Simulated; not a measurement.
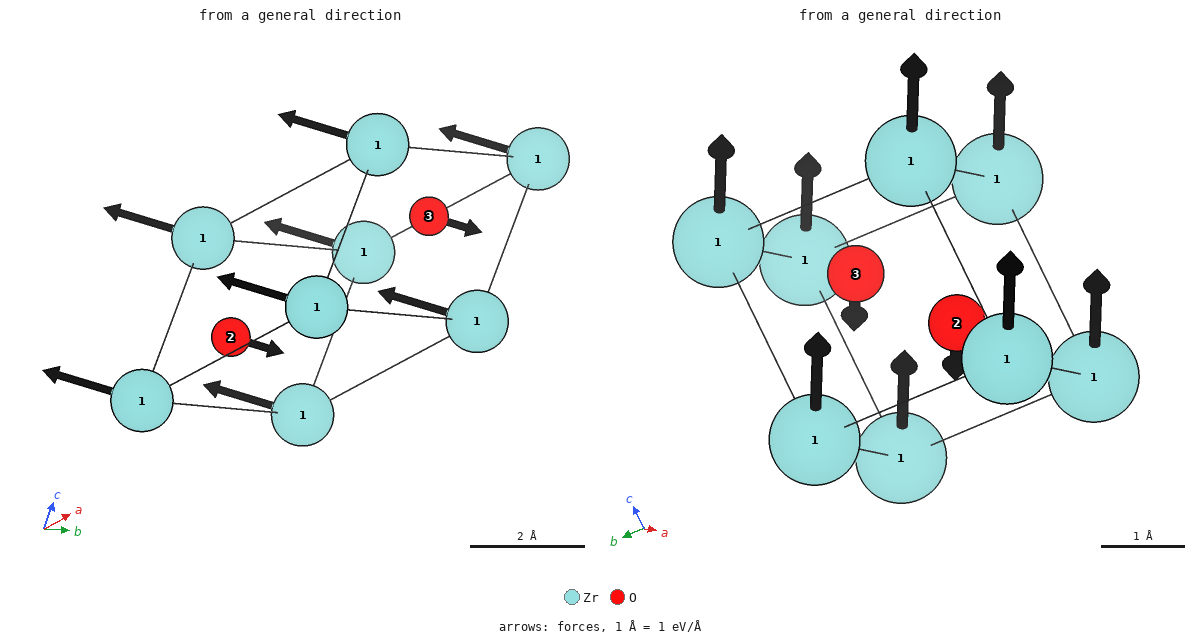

Shown here is a spheres-only view of the crystal, taken from two general directions. The wireframe shows the simulation cell. The arrows are the computed forces on the atoms.

System: ZrO$_{2}$. Computational set-up: DFT r2SCAN, scalar-relativistic, plane waves, PAW, a cutoff energy of 500 eV, k-point mesh 8×8×8, Gaussian smearing of 0.05 eV, no spin polarisation.

Would an optimiser stop at this geometry?

No. The atoms still feel forces of up to about 1.3 eV/Å, far above a usual threshold of 0.01 to 0.03 eV/Å.

Find the atom with the largest force.

Zr1, about 1.3 eV/Å.

Give the mean magnitude of the force by element.

Mean magnitudes: about Zr 1.3 eV/Å, O 0.66 eV/Å.

It derives from a structure as deposited in the Crystallography Open Database. The cell was then strained or its atoms displaced on purpose. It went into a calculation with the program.

The r2SCAN single point behind this (3 atoms in its input) took 13 s of wall time on one thread (processor not recorded). The program was a development build.
